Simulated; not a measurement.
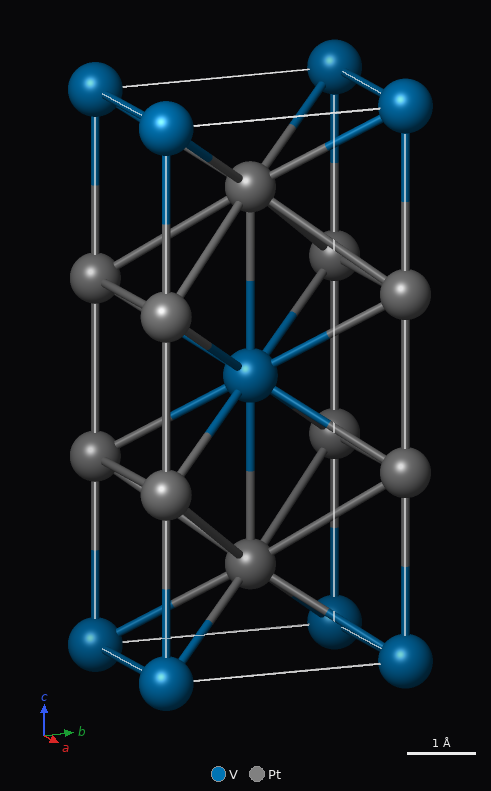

The figure gives a ball-and-stick picture of the atoms, viewed slightly off an axis. Atoms at the boundary of the conventional unit cell (the box) are drawn once for each face, edge or corner they touch. Cell: a = 2.74 Å, b = 3.82 Å, c = 8.42 Å, α = 90.00°, β = 90.00°, γ = 90.00°.

Starting structure: a structure as deposited in the Crystallography Open Database. Earlier steps of the study may have refined or changed the cell and positions. The program was used for an electronic-structure calculation on it.

**What can be read from this drawing?**

The solid is VPt₂. The symmetry is that of Immm (No. 71), on a body-centred orthorhombic lattice. The cell comprises 2 formula units: 2 V, 4 Pt. Each V atom is coordinated by ten Pt and two V in a cuboctahedral arrangement (about 2.7 to 2.9 Å to Pt, 2.7 Å to V). Each Pt atom is coordinated by seven Pt and five V in a cuboctahedral arrangement (about 2.7 to 2.8 Å to Pt, 2.7 to 2.9 Å to V). The bonds build a three-dimensional framework.

The calculation used DFT PBE, scalar-relativistic, plane waves, PAW, with plane waves up to 420 eV, k-points about 0.16 Å⁻¹ apart, Gaussian smearing of 0.1 eV, no spin polarisation.

**What is the electronic character?**

No gap: in this calculation bands cross the Fermi level.

**Give the Bader charge of each element.**

V +1.22 e; Pt -0.61 e.

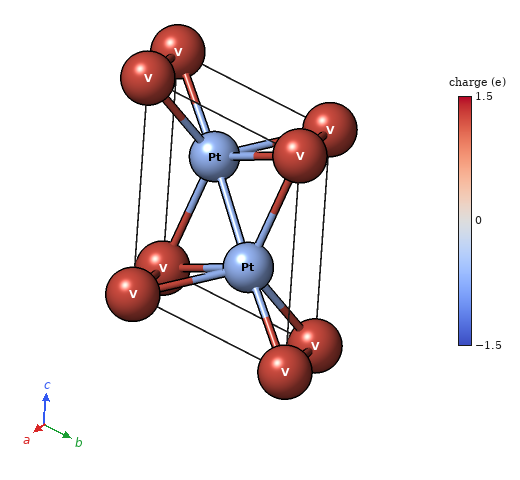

The atoms coloured by those charges. The run's cell of 3 atoms is drawn in a reduced setting, so axes and origin can differ from the first picture.

**Has the structure come to rest?**

Yes. All forces vanish to within 0.01 eV/Å. The pressure is 0.0 GPa, close to zero.

Run time: the PBE single point behind this (3 atoms in its input) took 2.9 min on one thread (processor not recorded). The program was a development build.
